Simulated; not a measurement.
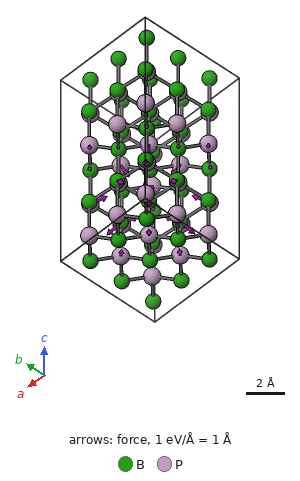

Starting geometry of a defect cell of composition B$_{36}$P$_{35}$ (coarse preliminary run) with the computed forces as purple arrows. The picture is a ball-and-stick view of the cell of the calculation (origin shifted), seen from a free direction.

Case: P vacancy (site b), charge +0, atoms relaxed at the host's cell.

Level of theory: DFT PBE, scalar-relativistic, plane waves, PAW. Settings: plane-wave cutoff 420 eV; k-point mesh 1 × 1 × 1; occupations gaussian; smearing width 0.01 eV; collinear spin; atoms relaxed in a fixed cell; force threshold 0.025 eV/Å; at most 45 steps.

**What follows when this structure is relaxed?**

It isn't relaxed: the largest force vector, on a B atom, is 1.35 eV/Å. The final displacements follow the starting forces only in part (cosine between the two patterns 0.70). Over 4 geometry steps the energy falls by 0.603 eV per cell of the calculation. The largest force component goes from 1.3 to 0.012 eV/Å. A B atom moves most: 0.18 Å along +c. By element the largest moves are B 0.18 Å, P 0.04 Å. The cell stays as it was. Some distances before and after: B–P 1.964 → 1.892 Å, B–P 1.986 → 1.926 Å, B–P 1.964 → 2.001 Å, B–P 1.986 → 2.009 Å. Bond angles that change, for instance: B–P–B 109.1° → 102.9°, P–B–P 109.9° → 114.8°, P–B–P 109.1° → 114.0°.

Cost: a run of the PBE relaxation behind this (71 atoms in its input) needed 50 s (wall time) on 4 threads of Arm Neoverse V2, with a peak memory of 1.3 GiB. The command was `dft run input.yaml --threads 4 --pin off --max-ram 8192MiB --backend cpu --events-out ev --progress --plain --runs-dir out`. The machine was shared with other jobs. The program was a development build.
